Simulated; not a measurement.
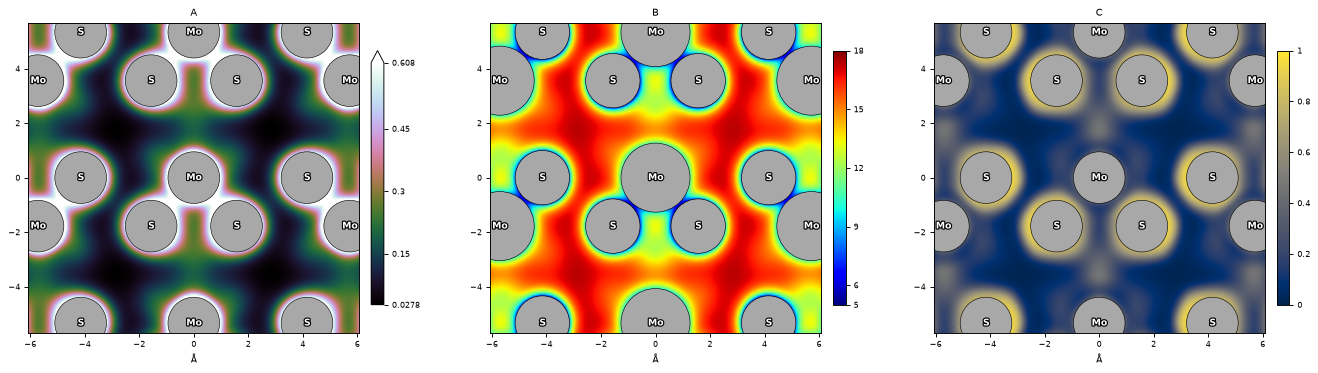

MoS2: 3 fields on the (110) plane of the conventional cell, with unlabelled colour scales. Grey discs cover the atomic cores.

Space group P6₃/mmc; a cell that goes back to a database of computed crystals (as listed there, or changed since), not necessarily the ambient phase; computed pressure about 8 GPa in this cell; computed without spin polarisation.

Level of theory: DFT PBEsol, scalar-relativistic, plane waves, PAW.

```xyz
6
Lattice="3.0808 0.0000 0.0000 -1.5404 2.6681 0.0000 0.0000 0.0000 11.4359" Properties=species:S:1:pos:R:3 pbc="T T T"
Mo    1.5404    0.8894    2.8590
Mo    0.0000    1.7787    8.5769
S     0.0000    1.7787    4.4250
S     1.5404    0.8894   10.1431
S     0.0000    1.7787    1.2928
S     1.5404    0.8894    7.0109
```

### The panels show electron localisation function, electrostatic potential energy of an electron and valence pseudo-density in some order. Assign them.

Panel A: valence pseudo-density. Panel B: electrostatic potential energy of an electron (low next to the atoms, rising into the space between them). Panel C: electron localisation function. From the grid: Mo–S (2.37 Å): ρ is about 0.64 e/Å³ halfway; the ELF peaks at about 0.85 in the valence shell of S, 0.8 Å from its nucleus, and is about 0.45 at the midpoint.

Cost: the run behind this (6 atoms in its input) took 34 s of wall time on one thread of Intel Xeon 6975P-C (Granite Rapids), with a peak memory of 0.53 GiB. Command: `dft run input.yaml --threads 1 --pin off --max-ram 2560MiB --backend cpu --events-out ev --progress --plain --runs-dir out`. The host was shared, and the program was a development build.
